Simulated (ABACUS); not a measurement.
# A series of single points on FeO

System: FeO (2 atoms in the cell).
Method: Kohn-Sham DFT of a periodic cell, LDA, GBRV ultrasoft 1.5 LDA, spin-polarised (ABACUS 3.10.1).

The 7 runs differ only in the geometry, by an even scaling of the cell at fixed fractional positions. The structure derives from an entry of the Crystallography Open Database.

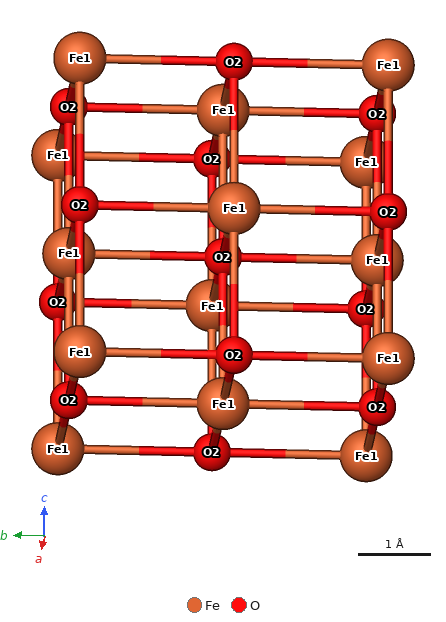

Figure 1. The structure of run 4 (ball-and-stick view of the cell 4 times as large as that of the calculation, set on its symmetry axes, seen at an oblique angle; atoms are numbered from 1 in the order of the input).

## Input of run 4
```
INPUT_PARAMETERS
suffix              FeO
calculation         scf
basis_type          pw
pseudo_dir          ./
symmetry            1
dft_functional      pz
ecutwfc             40
pseudo_rcut         10
nspin               2
nbands              17
ks_solver           dav
smearing_method     fd
smearing_sigma      0.00367493
scf_thr             1e-08
scf_nmax            100
mixing_type         broyden
mixing_beta         0.4
cal_force           1
cal_stress          1
ecutrho             320
kpar                4
```

## File STRU of run 4
```
ATOMIC_SPECIES
Fe 55.8450 fe_lda_v1.5.uspp.F.UPF
O 15.9990 o_lda_v1.2.uspp.F.UPF

LATTICE_CONSTANT
1.8897261246

LATTICE_VECTORS
0.0000000000 2.1554000000 2.1554000000
2.1554000000 0.0000000000 2.1554000000
2.1554000000 2.1554000000 0.0000000000

ATOMIC_POSITIONS
Cartesian

Fe
0.0
1
0.0000000000 0.0000000000 0.0000000000 1 1 1 mag 3

O
0.0
1
2.1554000000 2.1554000000 2.1554000000 1 1 1 mag 0
```

## File KPT of run 4
```
K_POINTS
0
Gamma
9 9 9 0 0 0
```

Command:
```bash
OMP_NUM_THREADS=1 mpirun -np 4 abacus > log
```

Run 2 differs from it as follows:
```diff
-0.0000000000 2.1554000000 2.1554000000
-2.1554000000 0.0000000000 2.1554000000
-2.1554000000 2.1554000000 0.0000000000
+0.0000000000 2.1262694020 2.1262694020
+2.1262694020 0.0000000000 2.1262694020
+2.1262694020 2.1262694020 0.0000000000
-2.1554000000 2.1554000000 2.1554000000 1 1 1 mag 0
+2.1262694020 2.1262694020 2.1262694020 1 1 1 mag 0
```

## Results, with one run withheld

| run | volume per atom (Å³) | free energy per atom, from the lowest run given (meV) | pressure (GPa) |
| --- | --- | --- | --- |
| 1 | 9.413 | 0.00 | −4.32 |
| 2 | 9.613 | ? | ? |
| 3 | 9.813 | 20.23 | −11.94 |
| 4 | 10.013 | 37.31 | −15.28 |
| 5 | 10.214 | 58.28 | −18.26 |
| 6 | 10.414 | 82.76 | −20.92 |
| 7 | 10.614 | 110.39 | −23.30 |

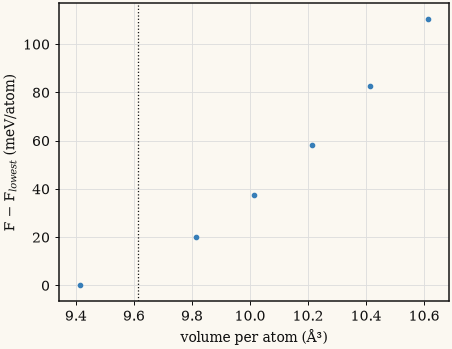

Figure 2. Free energy per atom of the runs given; the dotted line marks run 2.

What should run 2 give?

A cubic polynomial in V^(−2/3) (the Birch–Murnaghan form), fitted to the 6 runs given, misses them by at most 0.05 meV per atom. With x = V^(−2/3) − 0.21448 Å⁻², it reads F = 42.584 − 7073 x + 2.7759e+05 x² + 1.2208e+05 x³ (meV per atom). At run 2 it gives 7.67 meV per atom, and the run itself gives 7.65. The slope of the fit gives a pressure −dF/dV of −8.19 GPa there, and the run prints −8.32 GPa. The two needn't agree exactly: the fit is approximate, and the printed stress carries an error of its own. The fit has no minimum inside this range.

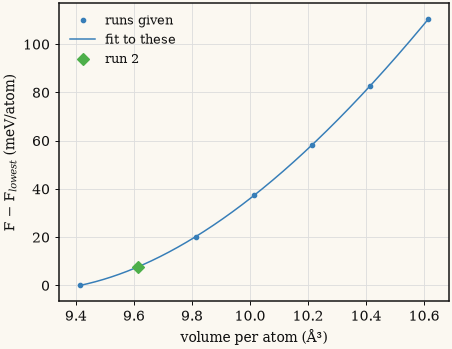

Figure 3. The fit and the withheld run.

## Some lines of the output (run 2)
```
[...]
 E_Fermi        1.0148887801         13.8082702463
 E_Fermi        1.0798629168         14.6922887270
 E_Fermi        1.0869476470         14.7886814265
 E_Fermi        1.0831275596         14.7367064718
 E_Fermi        1.0871513725         14.7914532544
 E_Fermi        1.0858761078         14.7741023876
 E_Fermi        1.0859591789         14.7752326291
 E_Fermi        1.0859428403         14.7750103301
 E_KS(sigma->0) -282.5676976807      -3844.5307591989
 E_Fermi        1.0859741164         14.7754358636
 final etot is -3844.5359483 eV
 EFERMI = 14.775435864 eV
 TOTAL-PRESSURE: -83.230280 KBAR
 !FINAL_ETOT_IS -3844.5359482768758426 eV
```

Time and hardware: 7 timed runs behind this (LDA equation of state; inputs of 2 atoms) took 8.4 to 8.9 s of wall time each (median 8.7 s), on 4 MPI ranks of Intel Xeon Platinum 8488C (Sapphire Rapids). The hosts were shared, so the times are rough.
